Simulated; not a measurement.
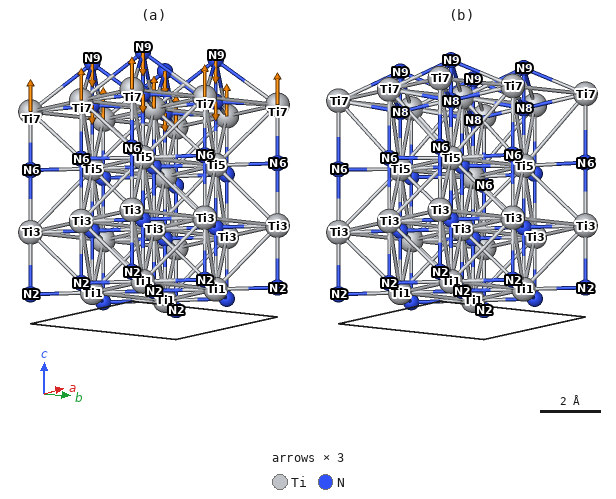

The structure of a slab of composition Ti4N5 (cut from the Fm-3m phase) before (left) and after (right) a constrained relaxation, at one scale. The orange arrows give the displacements, 3 times their true length.

The picture is a ball-and-stick view of the 2 × 2 repeat of the cell, outlined in the plane, without the vacuum, seen from a free direction.

Case: N put at a top N site. The slab is the (1 0 0) face of TiN with N on it. 4 atoms are held fixed.

Computed with an electronic-structure code, DFT PBEsol, scalar-relativistic, plane waves, PAW. (plane-wave cutoff 420 eV; k-point mesh 10 × 10 × 1; occupations gaussian; smearing width 0.1 eV; no spin polarisation; dipole correction; atoms relaxed in a fixed cell; force threshold 0.03 eV/Å; at most 70 steps)

### Summarise the run.

After 5 accepted moves (6 points after the start) the energy has fallen by 1.213 eV per cell of the calculation. The largest force component left free by the constraints goes from 4.1 to 0.02 eV/Å. 1 step only repeated the SCF at the same geometry. The largest move is that of a Ti atom, 0.37 Å along the normal (+c). Largest moves by element: Ti 0.37 Å, N 0.28 Å. The cell doesn't change. Among the contacts that change: N–Ti 1.981 → 2.328 Å, N–Ti 2.630 → 2.299 Å, Ti–Ti 2.897 → 3.178 Å, N–Ti 2.155 → 1.948 Å. Bond angles that change, for instance: Ti–N–Ti 106.1° → 132.2°, Ti–N–Ti 85.6° → 101.7°, Ti–N–N 94.4° → 78.3°. The run took 81 s on 2 threads of Arm Neoverse V2 (shared host), peak memory 0.52 GiB.

Limits of the set-up: the cell has an odd number of electrons but was run without spin polarisation; the periodic images lie only 3.0 Å apart, so the values are limited by the cell's size.
